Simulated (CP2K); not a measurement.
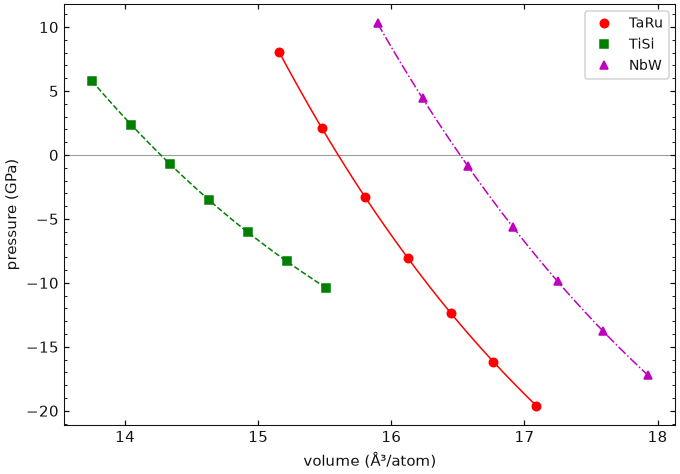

Computed with CP2K 2026.2: DFT in Gaussian orbitals with a plane-wave density, no spin polarisation; energies at scaled volumes of the given cell, shape and fractions fixed, counted from the fit's minimum, third-order Birch-Murnaghan fit. Level: PBEsol.

```tsv
setting	value
occupations	Fermi–Dirac
smearing width	0.05 eV
potentials	GTH PBE with UZH TZVP basis
density cutoff	6123 eV
```

Pressure against volume, with one curve for each compound, for NbW, TaRu and TiSi (all in space group Cmmm (No. 65)).

Settings that differ: TaRu: k mesh 10×10×7; TiSi: k mesh 10×10×7; NbW: k mesh 10×10×6.

The fitted equilibrium volumes, smallest first, are TiSi 14.267, TaRu 15.600, NbW 16.516 Å³/atom. The fitted bulk moduli, smallest first, are TiSi 147.0, NbW 249.2, TaRu 262.5 GPa. For TaRu, the pressure falls from 8.09 GPa at volume 15.15 Å³/atom to −19.62 GPa at 17.09 Å³/atom, and changes sign near 15.60 Å³/atom. For TiSi, the pressure falls from 5.78 GPa at volume 13.75 Å³/atom to −10.38 GPa at 15.51 Å³/atom, and changes sign near 14.27 Å³/atom. For NbW, the pressure falls from 10.30 GPa at volume 15.90 Å³/atom to −17.21 GPa at 17.93 Å³/atom, and changes sign near 16.52 Å³/atom.

Caveats: the atomic fractions, and in a volume scan the shape, are frozen while scaling, which makes layered, chain and framework solids too stiff.

Timing: 3 timed runs behind this (PBEsol equation of state; inputs of 2 atoms) took 11 to 19 min of wall time each, on one thread of Arm Neoverse V1 or Intel Xeon Platinum 8488C (Sapphire Rapids). The hosts were shared with other jobs, which can slow a run.
